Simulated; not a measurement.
BaTiO₃

```
Ba Ti O
1.0
     3.97232    0.00000    0.00000
     0.00000    3.97232    0.00000
     0.00000    0.00000    4.11238
Ba Ti O
1 1 3
Direct
  0.00000 0.00000 0.99261
  0.50000 0.50000 0.47453
  0.50000 0.50000 0.95862
  0.50000 0.00000 0.51464
  0.00000 0.50000 0.51464
```

Space group P4mm; changed on purpose from its base cell (atom 3 (O) moved -0.300 A along Cartesian [0 0 1]); not relaxed (largest force 1.8 eV/Å); computed pressure about −3 GPa in this cell; computed without spin polarisation.

Computed with an electronic-structure code, DFT r2SCAN, scalar-relativistic, plane waves, PAW.

Q: What will maps of the valence pseudo-density and electron localisation function show?

A: Ti–O (1.99 Å): ρ at the midpoint is about 0.65 e/Å³; the ELF peaks at about 0.80 in the valence shell of O, 0.6 Å from its nucleus, and is about 0.20 at the midpoint: no localised pair shows between them.
Ba–O (2.81 Å): the density is about 0.2 e/Å³ at the midpoint; the ELF is about 0.10 at the midpoint (a largely ionic contact).
Ti–O (2.12 Å): ρ is about 0.47 e/Å³ halfway; the ELF peaks at about 0.80 in the valence shell of O, 0.6 Å from its nucleus, and is about 0.15 at the midpoint; no localised pair shows between them.

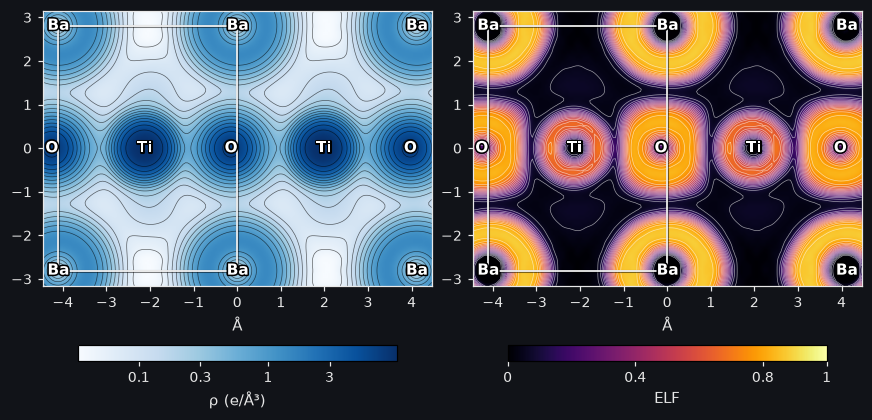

Computed valence pseudo-density and electron localisation function on the (110) plane of the conventional cell, in this order. 

Run time: the r2SCAN single point behind this (5 atoms in its input) took 59 s of wall time on one thread of Intel Xeon at 2.5 GHz (Skylake/Cascade Lake), with a peak memory of 0.51 GiB. The command was `dft run input.yaml --threads 1 --pin off --max-ram 2560MiB --backend cpu --events-out ev --progress --plain --runs-dir out`. The host was shared, so the time is rough. The program was a development build.
